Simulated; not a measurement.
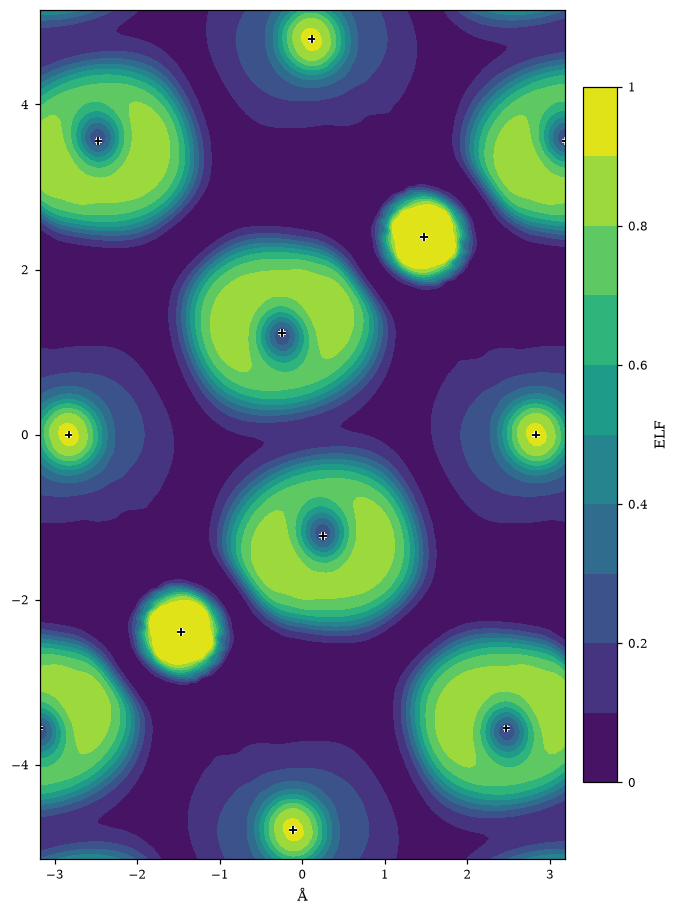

The ELF on a plane through atoms (crosses mark nuclei in the plane).

The calculation used DFT PBE, scalar-relativistic, plane waves, PAW.

Candidates:
A. LiCuO$_{2}$, a = 5.67 Å, b = 2.72 Å, c = 5.51 Å, α = 90.00°, β = 119.61°, γ = 90.00°. Space group C2/m; a structure from a database of computed crystals, not necessarily the ambient phase; started from the LiCuO2 prototype, which need not be the ambient phase; computed pressure about 4 GPa in this cell; computed without spin polarisation.
B. CoTe, a = 3.89 Å, b = 3.89 Å, c = 5.36 Å, α = 90.00°, β = 90.00°, γ = 120.00°. Space group P6₃/mmc; started from the CoTe prototype; the program warned that a starting moment wasn't kept; spin-polarised, but the moments vanished.
C. Ti$_{2}$O, a = 2.92 Å, b = 2.92 Å, c = 4.72 Å, α = 90.00°, β = 90.00°, γ = 120.00°. Space group P-3m1; started from the Ti2O prototype; computed pressure about 12 GPa in this cell; computed without spin polarisation.

**Which candidate gave the map?**

Candidate A: LiCuO$_{2}$ on the (010) plane of the conventional cell, which holds Cu, Li and O. Li–O (2.08 Å): the ELF peaks at about 0.90 in the valence shell of O, 0.6 Å from its nucleus, and falls to about 0 next to Li (a largely ionic contact).

Timing: 3 timed runs behind this (PBE single point; inputs of 3 to 4 atoms) took 3 to 9.6 s of wall time each, on 4 threads of various AMD EPYC, Arm Neoverse and Intel Xeon processors. Launch command: `dft run input.yaml --threads 4 --pin off --max-ram 9216MiB --backend cpu --events-out ev --progress --plain --runs-dir out`. The hosts were shared, so the times are rough. The program was a development build.
